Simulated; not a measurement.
## Run report: Sr, geometry relaxation

System: Sr (P6₃/mmc, 2 atoms in the cell).
Method: DFT PBEsol, scalar-relativistic, plane waves, PAW, no spin polarisation.

The structure derives from an entry of the Crystallography Open Database. It belongs to a series of runs on one base structure; here: biaxial strain in the a-b plane, c and atoms relaxed: +1.0 %. Figures and captions count atoms from 1; the log counts them from 0 in places.

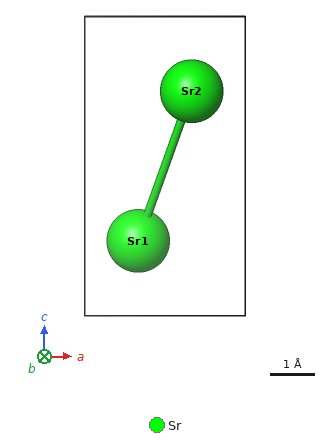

Figure 1. The starting structure (ball-and-stick view of the cell of the calculation, along the b axis; atoms are numbered from 1 in the order of the input). An atom can appear more than once, as a periodic image. Near neighbours in the periodic cell (some may lie outside the picture): Sr has 12 Sr at 4.20 to 4.24 Å.

## Key numbers

```tsv
quantity	value
outcome	converged
space group (tolerance 0.01 Å)	P6₃/mmc (194)
electrons treated	20
free energy	−6984.4223 eV
Fermi energy	5.246 eV
gap on the k-point mesh	none (metallic)
pressure	−0.19 GPa
final volume	106.47 Å³
largest force (length of the vector) at the end	under 0.001 eV/Å
final cell	a = 4.236 Å, b = 4.236 Å, c = 6.850 Å, α = 90.00°, β = 90.00°, γ = 120.00°
hardware	1 thread of Arm Neoverse V1, 24 GiB of memory available, shared host
wall time	32 s
peak memory	0.42 GiB
```

## Input file
```yaml
crystal:
  lattice:
    - [4.2364827462, 0.0, 0.0]
    - [-2.1182413731, 3.6689016809, 0.0]
    - [0.0, 0.0, 6.8372541409]
  atoms:
    - { symbol: Sr, position: [0.3333333333, 0.6666666667, 0.25] }
    - { symbol: Sr, position: [0.6666666667, 0.3333333333, 0.75] }
basis:
  ecutwfc: 420
kpoints:
  mp_grid: { grid: [12, 12, 8] }
hamiltonian:
  xc: pbesol
scf:
  occupations: { method: gaussian, width: 0.1 }
output:
  forces: true
  stress: true
  eigenvalues: true
  write_density: true
  write_potential: true
  elf: true
  volumetric_format: npy
relax:
  adjacent_minimum: "off"
  f_tol: 0.008
  max_steps: 40
  cell: { stress_tol: 0.015, fix: [a, b, gamma] }
```

Run as:
```bash
dft run input.yaml --threads 1 --pin off --max-ram 2560MiB --backend cpu --events-out ev --progress --plain --runs-dir out
```

## Output
```
Engine: dft, aarch64-unknown-linux-gnu
Pseudopotentials: kind: paw
Pseudopotential: Sr, paw, valence charge 10, recommended cutoff 420 eV (normal), Sr.paw
Functional definition: PBEsol
  exchange = pbesol_x
  correlation = pbesol_c
Crystal: 2 atoms, lattice volume = 106.273 Å³
Basis set: ecut = 420 eV, 2069 PW (Γ), exchange–correlation on 60×60×96 points (8 copies of the dense FFT grid, shifted against one another)
Bands: 14, of which v1, the nominal top of the filled ones, is band 10 counted from 1 (9 counted from 0)
Symmetry: 24 space group operations
Space group: P63/mmc (ITA 194), of the structure as read, at distance tolerance 4.7e-5 Å
k-points: 95 of 1152
Non-local potential: Sr, projectors of the file, l = 0: 3, l = 1: 2, l = 2: 2
PAW form: soft (Blöchl's): semilocal exchange-correlation on the pseudo side does not see the compensation charge
PAW frozen core: Sr, regenerated for the run's functional, and the local potential with it (the file was generated under x = pbe(κ = 0.804, μ = 0.2195149727645171), c = pbe(β = 0.06672455060314922))
PAW one-centre angular grid: Sr, 110 points (default); XC on 64 Gauss nodes
Initial density: superposition of atomic densities (neutral atoms: chi_scale 0, normalization atom), corrected by the library's trained network
Initial wavefunctions: pseudopotential atomic-orbital guess
Functional: x = pbesol(κ = 0.804, μ = 0.12345679012345678), c = pbesol(β = 0.046)
SCF iter   1: F=—  HF=-6984.423268 eV  |F-HF|=—  |Δ(HF+E_count)|=         —  Δρ=2.02e-3  dr2=8.25e-3  ethr=1.77e-3  ⟨swp⟩=8.9  Hψ=9909  notcnv=0
preconditioner: auto → Kerker (q_TF=auto, 2.065 Å⁻¹)  [metal: Δε(μ)=0.019 eV  Ē_g=2.357 eV  σ=0.100 eV  W_gap=0.11  n_scr=22 (ndim 8)  ℏωp=7.2 eV  f_vac=0.000  D(μ)=2.13/eV (n_scr^D=10)]
SCF iter   2: F=—  HF=-6984.423194 eV  |F-HF|=—  |Δ(HF+E_count)|=   7.47e-5  Δρ=1.26e-3  dr2=4.18e-3  ethr=4.12e-5  ⟨swp⟩=2.2  Hψ=2643  notcnv=0
SCF iter   3: F=—  HF=-6984.422290 eV  |F-HF|=—  |Δ(HF+E_count)|=   9.04e-4  Δρ=2.39e-4  dr2=1.32e-4  ethr=2.09e-5  ⟨swp⟩=1.3  Hψ=1370  notcnv=0
SCF iter   4: F=—  HF=-6984.422271 eV  |F-HF|=—  |Δ(HF+E_count)|=   1.91e-5  Δρ=5.79e-5  dr2=2.54e-6  ethr=6.61e-7  ⟨swp⟩=2.3  Hψ=1722  notcnv=0
SCF iter   5: F=—  HF=-6984.422264 eV  |F-HF|=—  |Δ(HF+E_count)|=   6.61e-6  Δρ=1.12e-5  dr2=1.85e-7  ethr=1.27e-8  ⟨swp⟩=2.6  Hψ=2345  notcnv=0
SCF iter   6: F=-6984.422264 eV  HF=-6984.422264 eV  |F-HF|=1.60e-9  |Δ(HF+E_count)|=   2.13e-8  Δρ=3.43e-6  dr2=1.34e-8  ethr=5.00e-10  ⟨swp⟩=11.6  Hψ=11118  notcnv=0
SCF 1 converged in 6 iterations: F = -6984.422264 eV  dr2 = 1.34e-8
  greatest PAW one-centre occupation: 0.988 electrons in one spin orbital (limit 2), on the Sr atom at site 1 (counted from 0), in its partial waves of l = 0
relax step   1: F+E_penalty+E_count = -6984.42226425 eV  Δ(F+E_penalty+E_count) = +0.000e0 eV  max|allowed force component| = 1.573e-16 eV/Å  Δτ_max = 0.0000 Å  P = -0.169 GPa  Ω = 106.273 Å³  fix = [a, b, gamma]  reactions: a -0.278, b -0.278 GPa  (6 SCF iters, dr2 threshold 1.00e-7 eV, accepted)
Crystal: 2 atoms, lattice volume = 106.338 Å³
Initial density: handed on by an earlier stage of this run
Initial wavefunctions: those handed on with the density
iter 1 solved again at ethr=1.34e-8 eV; its pass at ethr=3.10e-3 eV (dr2=2.69e-6 eV) is discarded
SCF iter   1: F=—  HF=-6984.422287 eV  |F-HF|=—  |Δ(HF+E_count)|=         —  Δρ=1.12e-5  dr2=1.25e-7  ethr=1.34e-8  ⟨swp⟩=3.0  Hψ=11307  notcnv=0
preconditioner: auto → Kerker (q_TF=auto, 2.065 Å⁻¹)  [metal: Δε(μ)=0.012 eV  Ē_g=2.349 eV  σ=0.100 eV  W_gap=0.07  n_scr=22 (ndim 8)  ℏωp=7.2 eV  f_vac=0.000  D(μ)=2.17/eV (n_scr^D=10)]
SCF iter   2: F=—  HF=-6984.422280 eV  |F-HF|=—  |Δ(HF+E_count)|=   6.67e-6  Δρ=7.12e-6  dr2=6.12e-8  ethr=6.26e-10  ⟨swp⟩=1.0  Hψ=1331  notcnv=0
SCF iter   3: F=-6984.422280 eV  HF=-6984.422280 eV  |F-HF|=7.98e-10  |Δ(HF+E_count)|=   7.94e-9  Δρ=1.10e-6  dr2=2.25e-9  ethr=3.01e-11  ⟨swp⟩=7.3  Hψ=8714  notcnv=0
SCF 2 converged in 3 iterations: F = -6984.422280 eV  dr2 = 2.25e-9
relax step   2: F+E_penalty+E_count = -6984.42227999 eV  Δ(F+E_penalty+E_count) = -1.574e-5 eV  max|allowed force component| = 1.480e-16 eV/Å  Δτ_max = 0.0000 Å  P = -0.176 GPa  Ω = 106.338 Å³  energy of the carried Pulay correction = -8.884e-7 eV  fix = [a, b, gamma]  reactions: a -0.280, b -0.280 GPa  (3 SCF iters, dr2 threshold 6.03e-9 eV, accepted)
Crystal: 2 atoms, lattice volume = 106.467 Å³
iter 1 solved again at ethr=5.23e-8 eV; its pass at ethr=3.10e-3 eV (dr2=1.05e-5 eV) is discarded
SCF iter   1: F=—  HF=-6984.422297 eV  |F-HF|=—  |Δ(HF+E_count)|=         —  Δρ=1.90e-5  dr2=3.69e-7  ethr=5.23e-8  ⟨swp⟩=3.0  Hψ=11311  notcnv=0
preconditioner: auto → Kerker (q_TF=auto, 2.065 Å⁻¹)  [metal: Δε(μ)=0.015 eV  Ē_g=2.349 eV  σ=0.100 eV  W_gap=0.08  n_scr=22 (ndim 8)  ℏωp=7.2 eV  f_vac=0.000  D(μ)=2.17/eV (n_scr^D=10)]
SCF iter   2: F=—  HF=-6984.422291 eV  |F-HF|=—  |Δ(HF+E_count)|=   5.49e-6  Δρ=1.23e-5  dr2=1.83e-7  ethr=1.84e-9  ⟨swp⟩=1.0  Hψ=1332  notcnv=0
SCF iter   3: F=—  HF=-6984.422291 eV  |F-HF|=—  |Δ(HF+E_count)|=   4.04e-8  Δρ=1.87e-6  dr2=5.88e-9  ethr=9.15e-10  ⟨swp⟩=2.0  Hψ=2033  notcnv=0
SCF iter   4: F=-6984.422291 eV  HF=-6984.422291 eV  |F-HF|=3.64e-12  |Δ(HF+E_count)|=   1.61e-9  Δρ=3.73e-7  dr2=9.69e-11  ethr=1.33e-11  ⟨swp⟩=8.5  Hψ=8156  notcnv=0
SCF 3 converged in 4 iterations: F = -6984.422291 eV  dr2 = 9.69e-11
relax step   3: F+E_penalty+E_count = -6984.42229138 eV  Δ(F+E_penalty+E_count) = -1.139e-5 eV  max|allowed force component| = 4.626e-18 eV/Å  Δτ_max = 0.0000 Å  P = -0.190 GPa  Ω = 106.467 Å³  energy of the carried Pulay correction = -2.638e-6 eV  fix = [a, b, gamma]  reactions: a -0.285, b -0.285 GPa  (4 SCF iters, dr2 threshold 2.65e-9 eV, accepted)
Initial wavefunctions: pseudopotential atomic-orbital guess (no wavefunctions were taken with the density)
iter 1 solved again at ethr=1.77e-7 eV; its pass at ethr=3.10e-3 eV (dr2=3.54e-5 eV) is discarded
SCF iter   1: F=—  HF=-6984.422299 eV  |F-HF|=—  |Δ(HF+E_count)|=         —  Δρ=9.46e-7  dr2=2.69e-10  ethr=1.77e-7  ⟨swp⟩=4.6  Hψ=15234  notcnv=0
eigensolver tolerance schedule: the retry pair's looser diagonalisation over-reported the residual by 131260.04 of it (diagonalisation noise at an unbounded share of the residual, at the tolerance the schedule requests for it); recorded, not acted on — ethr = c·dr2/N_el stays at c = 1.0e-1
SCF iter   2: F=—  HF=-6984.422294 eV  |F-HF|=—  |Δ(HF+E_count)|=   5.53e-6  Δρ=6.33e-7  dr2=8.34e-11  ethr=1.35e-12  ⟨swp⟩=4.1  Hψ=3746  notcnv=0
SCF iter   3: F=—  HF=-6984.422294 eV  |F-HF|=—  |Δ(HF+E_count)|=  5.28e-11  Δρ=1.68e-7  dr2=1.04e-11  ethr=1.00e-12  ⟨swp⟩=1.0  Hψ=1330  notcnv=0
SCF iter   4: F=-6984.422294 eV  HF=-6984.422294 eV  |F-HF|=9.09e-13  |Δ(HF+E_count)|=  5.46e-12  Δρ=2.12e-8  dr2=5.46e-13  ethr=1.00e-12  ⟨swp⟩=5.9  Hψ=7218  notcnv=0
SCF 4 converged in 4 iterations: F = -6984.422294 eV  dr2 = 5.46e-13
relax step   4: F+E_penalty+E_count = -6984.42229390 eV  Δ(F+E_penalty+E_count) = -2.518e-6 eV  max|allowed force component| = 1.619e-17 eV/Å  Δτ_max = 0.0000 Å  P = -0.190 GPa  Ω = 106.467 Å³  fix = [a, b, gamma]  reactions: a -0.285, b -0.285 GPa  stress off target by 2.50e-4 GPa on what of the cell is left free  SCF on the basis re-selected at this cell (its energy is not comparable with the rows above)  (4 SCF iters)
```

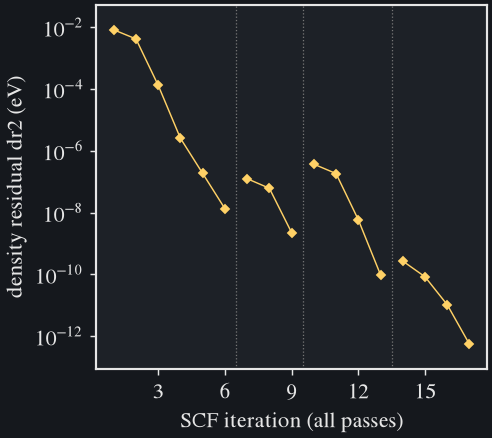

Figure 2. Convergence of the self-consistent field: density residual dr2 against the SCF iteration. The dotted lines part the SCF passes of the relaxation: geometry steps, rejected trials and re-solves on a re-selected basis. The passes take 6, 3, 4 and 4 iterations.

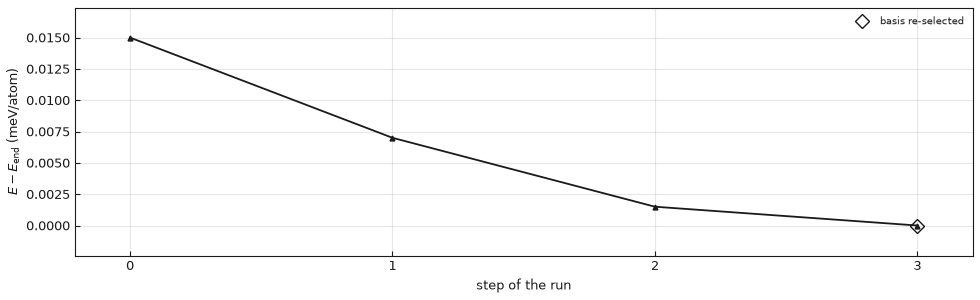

Figure 3. Progress of the relaxation, step by step (the first geometry is step 0 here and step 1 in the log). After 2 geometry steps the energy has fallen by next to nothing (0.0 meV per atom). All forces vanish by symmetry, so only the cell relaxes. Pressure: −0.17 GPa at the start and −0.19 GPa at the end. No atom moves by more than 0.005 Å relative to the cell. The volume changes by +0.2 %, with a = b stay at 4.236 Å, c 6.837 → 6.850 Å (+0.2 %). Distances before and after: Sr1–Sr2 4.204 → 4.209 Å. The space group stays P6_3/mmc (No. 194). A last SCF at the same geometry on a re-selected plane-wave basis shifts the energy by next to nothing (0.0 meV per atom). (Atoms are counted from 1 in the order of the input.)

```
basis re-selected at this cell: Δ(F+E_penalty+E_count) = -2.518e-6 eV, ΔP = +0.000 GPa vs the last step (what re-selecting the basis moved, of the pressure what is left beyond the Pulay correction that the steps carried, after the strain that the cell walked since its last selection, with what the two solves' SCF thresholds leave and, on support functions, any second-order correction that the steps lacked; it is no measure of the basis error at this ecutwfc). This SCF's stress stands 2.50e-4 GPa from its target on what of the cell is left free (relax.cell.stress_tol is 1.50e-2 GPa) and its largest allowed force component is 1.62e-17 eV/Å (relax.f_tol is 8.00e-3 eV/Å): within both
SCF converged after 4 iterations
Free energy (F): -6984.422294 eV
Harris-Foulkes:  -6984.422294 eV  (|F-HF|=9.09e-13)
Internal energy: -6984.411420 eV  (E = F + TS)
E sigma→0 (E₀):  -6984.416857 eV
Entropy (-TS):   -0.010874 eV (-5.437 meV/atom)
Fermi energy:    5.245523 eV
--- Per-component energies (eV) ---
  E_band       = -267.831804
  E_kinetic    = 483.142934
  E_local      = -1526.699182  (includes V_loc(G=0)·N_el)
  E_nonlocal   = 408.690229
  E_hartree    = 383.882900
  E_xc         = -339.002180
  E_vxc        = -317.275705  (∫ρ·V_xc dr)
  E_paw        = -5289.162611  (= ΣΔE_a)
  E_vpaw       = -83.455881  (= ΣTr[D̂ρ^β])
  E_aug_tail   = -0.000003  (compensation charges beyond the density's cutoff)
  E_ewald      = -1105.532202
  E_core_change = 0.268695  (= ΣΔE_core)
  E_smearing   = -0.010874  (= −TS)
  E_closure    = -0.000000  (closes the sum)
  Σ components = -6984.422294   (vs F -6984.422294, Δ=0.00e0)
--- Forces (eV/Å), atoms counted from 1 ---
  atom   1  Sr     0.00000000     0.00000000     0.00000000
  atom   2  Sr     0.00000000    -0.00000000     0.00000000
  max |Σ_I F_I| component: 1.85e-17 eV/Å
--- Stress (GPa, compression-positive) ---
       -0.285495      -0.000000       0.000000
       -0.000000      -0.285495       0.000000
        0.000000       0.000000       0.000250
  P = ⅓ Tr σ = -0.1902 GPa (-1.902 kbar)
--- Band table (eV; the first three rows and the last of 95) ---
  k-point 0: bands = ["-31.2410", "-31.2238", "-13.3633", "-13.1692", "-13.1692", "-13.1369", "-13.1369", "-13.1339", "1.4989", "4.0765", "5.3568", "7.5284", "7.5284", "7.5992"]
  k-point 1: bands = ["-31.2403", "-31.2244", "-13.3549", "-13.1679", "-13.1679", "-13.1430", "-13.1381", "-13.1381", "1.5653", "3.8828", "5.4966", "7.5009", "7.5009", "7.5100"]
  k-point 2: bands = ["-31.2385", "-31.2263", "-13.3307", "-13.1686", "-13.1644", "-13.1644", "-13.1416", "-13.1416", "1.7606", "3.4539", "5.7950", "7.2644", "7.4598", "7.4598"]
  k-point 94: bands = ["-31.2206", "-31.2206", "-13.3159", "-13.3159", "-13.2672", "-13.2672", "-13.1758", "-13.1758", "5.3326", "5.3326", "5.4427", "5.4427", "5.6652", "5.6652"]
--- Relaxed structure (3 steps of the walk, 3 accepted, 1 SCFs on fresh bases) ---
  F+E_penalty+E_count = -6984.42229390 eV   max|allowed force component| = 1.619e-17 eV/Å   (the final SCF, on the basis selected at the relaxed cell)
  cell:  # Å, volume = 106.4669 Å³
    - [4.236482746197885, -1.5968161711654377e-111, 0.0]
    - [-2.1182413730989427, 3.6689016809018313, 0.0]
    - [0.0, 0.0, 6.849725341930617]
  atoms:
    - { symbol: Sr, position: [0.3333333333333334, 0.6666666666666669, 0.25] }
    - { symbol: Sr, position: [0.6666666666666667, 0.3333333333333334, 0.75] }
```

## Trajectory as extended XYZ (Å, eV, eV/Å), 4 frames, from step=1 to step=4
```
2
Lattice="4.2365 0.0000 0.0000 -2.1182 3.6689 0.0000 0.0000 0.0000 6.8373" Properties=species:S:1:pos:R:3:forces:R:3 step=1 energy=-6984.42226 pressure_GPa=-0.17
Sr    0.0000    2.4459    1.7093    0.0000   0.0000   0.0000
Sr    2.1182    1.2230    5.1279    0.0000   0.0000   0.0000
2
Lattice="4.2365 0.0000 0.0000 -2.1182 3.6689 0.0000 0.0000 0.0000 6.8415" Properties=species:S:1:pos:R:3:forces:R:3 step=2 energy=-6984.42228 pressure_GPa=-0.18
Sr    0.0000    2.4459    1.7104    0.0000   0.0000   0.0000
Sr    2.1182    1.2230    5.1311    0.0000   0.0000   0.0000
2
Lattice="4.2365 0.0000 0.0000 -2.1182 3.6689 0.0000 0.0000 0.0000 6.8497" Properties=species:S:1:pos:R:3:forces:R:3 step=3 energy=-6984.42229 pressure_GPa=-0.19
Sr    0.0000    2.4459    1.7124    0.0000   0.0000   0.0000
Sr    2.1182    1.2230    5.1373    0.0000   0.0000   0.0000
2
Lattice="4.2365 0.0000 0.0000 -2.1182 3.6689 0.0000 0.0000 0.0000 6.8497" Properties=species:S:1:pos:R:3:forces:R:3 step=4 energy=-6984.42229 pressure_GPa=-0.19
Sr    0.0000    2.4459    1.7124    0.0000   0.0000   0.0000
Sr    2.1182    1.2230    5.1373    0.0000   0.0000   0.0000
```

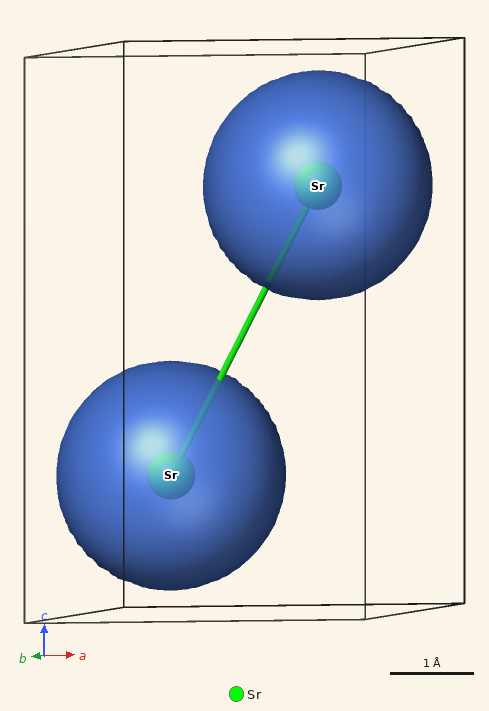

Figure 4. Isosurface of the valence electron density at 0.1 e/Å³ (blue), seen at an oblique angle. Sticks mark near contacts. The outline is the cell set on symmetry axes. At this value the density breaks into separate islands; it holds about 80 % of the electrons treated as valence (semicore included). It is pinched off along the Sr–Sr (4.21 Å) contacts. On the grid the lowest density along these lines, outside the cores, is 0.04 e/Å³ (Sr–Sr, 4.21 Å). The fields are those of the smooth PAW valence density.

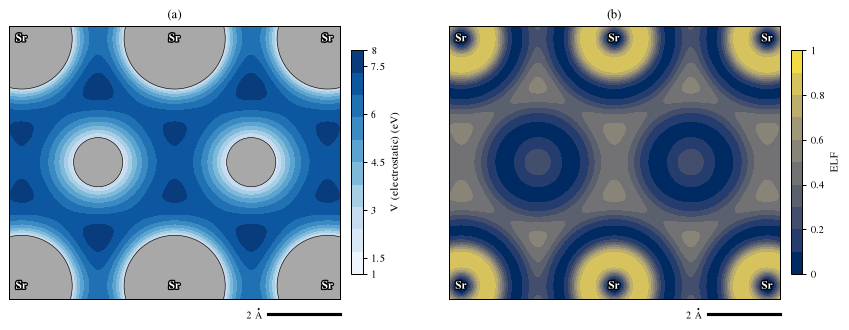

Figure 5. (a) electrostatic potential energy of an electron; (b) electron localisation function on the (100) plane of the conventional cell. Grey discs, where drawn, cover atomic cores. Sr–Sr (4.24 Å): the ELF is about 0.30 at the midpoint; no shared electron pair. The strong features right at Sr lie inside the PAW spheres (semicore, d or f shells) and say nothing about bonding. Outside the cores the potential energy rises away from the atoms and is highest about 2.4 Å from the nearest atoms; outside the discs it spans about 6 eV, and its zero is arbitrary.

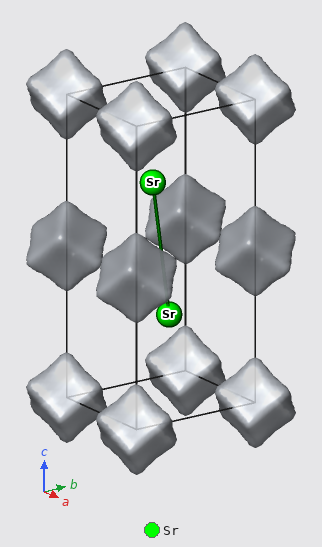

Figure 6. Isosurface of the ELF at 0.55 (grey), seen slightly off an axis. Only the valence region is drawn (cores and ρ < 0.01 e/Å³ removed). Sticks mark near contacts. The outline is the cell set on symmetry axes. Along the contacts the grid gives the following. Sr–Sr (4.21 Å): the ELF is about 0.30 at the midpoint (no shared electron pair).
